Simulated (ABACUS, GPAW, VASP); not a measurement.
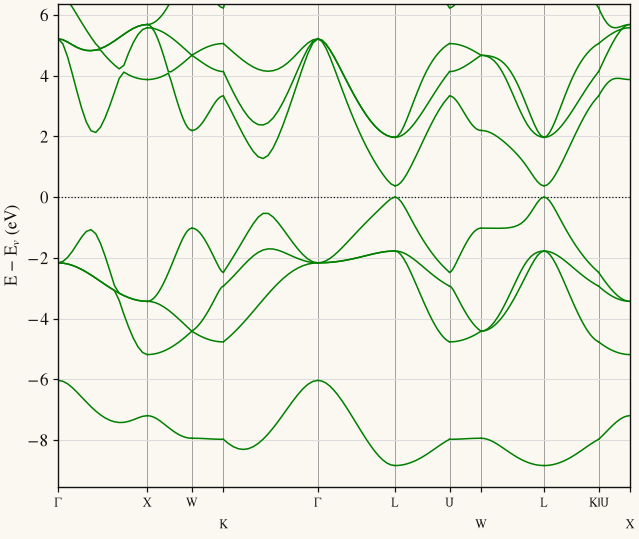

Band structure. Energies are counted from the top of the valence band.

Question: Which system does the plot belong to?
A. rocksalt PbS, space group Fm-3m, 2 atoms in the primitive cell (cubic a = 5.934 Å); PBE
B. MoTe₂, space group P6_3/mmc, 6 atoms in the cell (a = 3.518 Å, c = 13.974 Å (hexagonal axes)); PBEsol+U
C. Al₂GaN₃, space group P3m1, 6 atoms in the cell (a = 3.147 Å, c = 7.709 Å (hexagonal axes)); PBE
D. zincblende BN, space group F-43m, 2 atoms in the primitive cell (cubic a = 3.626 Å); PW91

Answer: A. A semiconductor. The gap along this path is 0.37 eV and direct: both edges lie at L. The top valence level at L is a single band, not degenerate (spin aside). The top valence band spans 3.4 eV and the lowest conduction band 4.8 eV. A face-centred cubic lattice: the path Γ–X–W–K–Γ–L–U–W–L–K|U–X runs through the special points of its Brillouin zone.

VASP 6.6.1; PBE with D3(BJ) dispersion, VASP PAW PBE potentials, release 64 (Pb_d, S), no spin polarisation, no spin-orbit coupling, 10×10×10 k mesh, 520 eV cutoff.

Spin-orbit coupling is left out, which matters for Pb and can close so small a gap.
